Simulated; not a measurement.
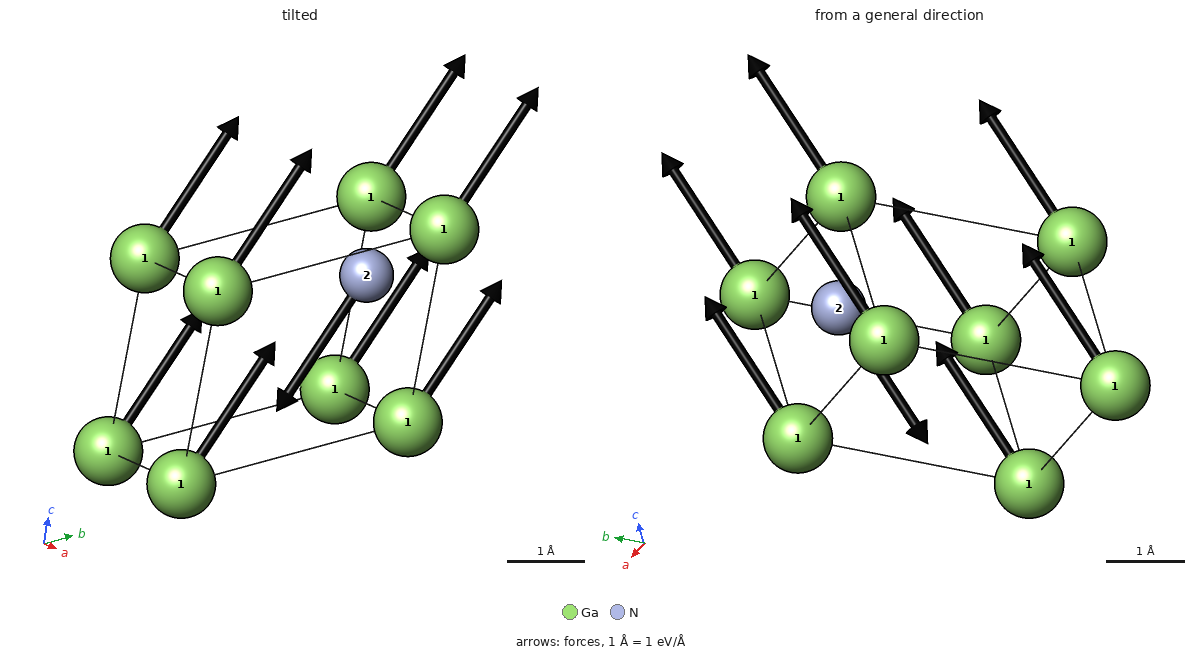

Shown here is a spheres-only view of the crystal, taken slightly off an axis and from a general direction. The edges of the simulation cell are marked. The arrows are the computed forces on the atoms.

System: GaN. Computational set-up: DFT PBE, scalar-relativistic, plane waves, PAW, wavefunction cutoff 420 eV, a 10×10×10 grid in reciprocal space, Gaussian smearing of 0.02 eV, no spin polarisation.

> Has this structure been optimised to equilibrium?

No. The atoms still feel forces of up to about 1.8 eV/Å, far above a usual threshold of 0.01 to 0.03 eV/Å.

> Which atom is pushed hardest?

Ga1 and N2, about 1.8 eV/Å.

The cell started as a structure listed in the Materials Project. The cell was then strained or its atoms displaced on purpose. A calculation with the program used it as input.

Cost: the PBE single point behind this (2 atoms in its input) took 2.5 s of wall time on one thread (processor not recorded). The program was a development build.
